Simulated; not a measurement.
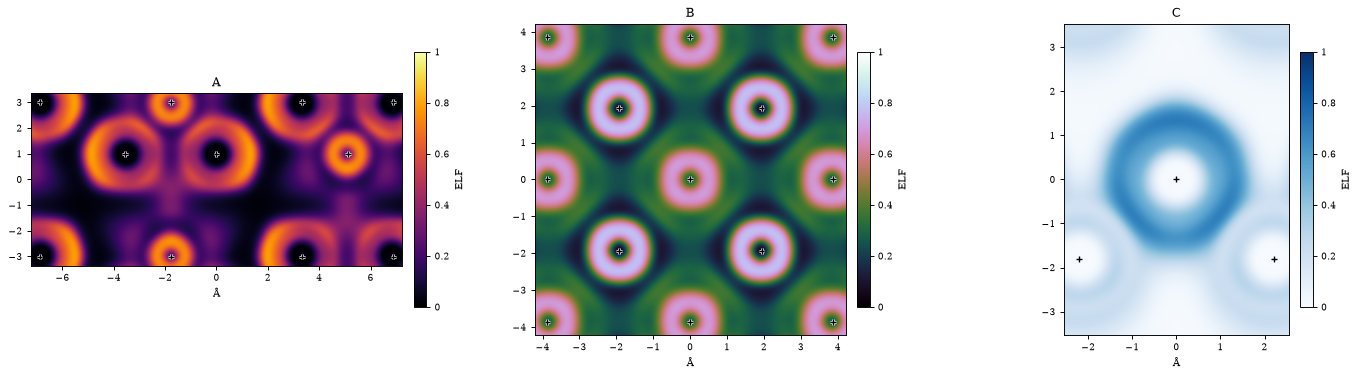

The electron localisation function of 3 systems, each on a plane through atoms (crosses mark nuclei in the plane).

These are results of Kohn-Sham DFT of a periodic cell, PBE, built-in PAW, not measurements.

System 1: NbIr$_{3}$, the (100) plane of the conventional cell. Space group Pm-3m; computed pressure about 15 GPa in this cell.

```
Ir Nb
1.0
     3.86687    0.00000    0.00000
     0.00000    3.86687    0.00000
     0.00000    0.00000    3.86687
Ir Nb
3 1
Direct
  0.50000 0.50000 0.00000
  0.50000 0.00000 0.50000
  0.00000 0.50000 0.50000
  0.00000 0.00000 0.00000
```

System 2: Te$_{2}$Mo, the (110) plane of the conventional cell. Space group P6₃/mmc; not relaxed (largest force 0.8 eV/Å); computed pressure about 8 GPa in this cell.

```
CELL_PARAMETERS angstrom
3.47065 0.00000 0.00000
-1.73533 3.00567 0.00000
0.00000 0.00000 13.78474
ATOMIC_POSITIONS crystal
Te 0.66667 0.33333 0.37900
Te 0.33333 0.66667 0.87900
Te 0.66667 0.33333 0.12100
Te 0.33333 0.66667 0.62100
Mo 0.66667 0.33333 0.75000
Mo 0.33333 0.66667 0.25000
```

System 3: In$_{2}$Te$_{3}$, the (010) plane of the conventional cell. Space group Imm2; a cell that goes back to a database of computed crystals (as listed there, or changed since), not necessarily the ambient phase; not relaxed (largest force 0.4 eV/Å).

```xyz
10
Lattice="4.4137 0.0000 0.0000 0.0000 13.2323 0.0000 0.0000 0.0000 6.3616" Properties=species:S:1:pos:R:3 pbc="T T T"
Te    0.0000    4.5989    0.1491
Te    2.2069   11.2150    3.3298
Te    2.2069    6.6161    3.0102
Te    0.0000    0.0000    6.1909
Te    0.0000    8.6334    0.1491
Te    2.2069    2.0173    3.3298
In    0.0000   11.0978    1.5271
In    2.2069    4.4816    4.7079
In    0.0000    2.1345    1.5271
In    2.2069    8.7506    4.7079
```

> Match each panel to its system.

Panel A is system 2, Te$_{2}$Mo: the plane holds Te and Mo. Te–Mo (2.68 Å): the ELF is about 0.55 at the midpoint. Panel B is system 1, NbIr$_{3}$: the plane holds Ir and Nb. Nb–Ir (2.73 Å): the ELF is about 0.30 at the midpoint. Panel C is system 3, In$_{2}$Te$_{3}$: the plane holds Te and In. In–Te (2.85 Å): the ELF peaks at about 0.70 in the valence shell of Te, 1.3 Å from its nucleus, and is about 0.60 at the midpoint.

Timing: 3 timed runs behind this (PBE single point; inputs of 4 to 6 atoms) took 1.6 to 53 s of wall time each, on 2 threads of Arm Neoverse N1 or Arm Neoverse V1. Launch command: `dft run input.yaml --threads 2 --pin off --max-ram 5120MiB --backend cpu --events-out ev --progress --plain --runs-dir out`. The hosts were shared with other jobs. The program was a development build.
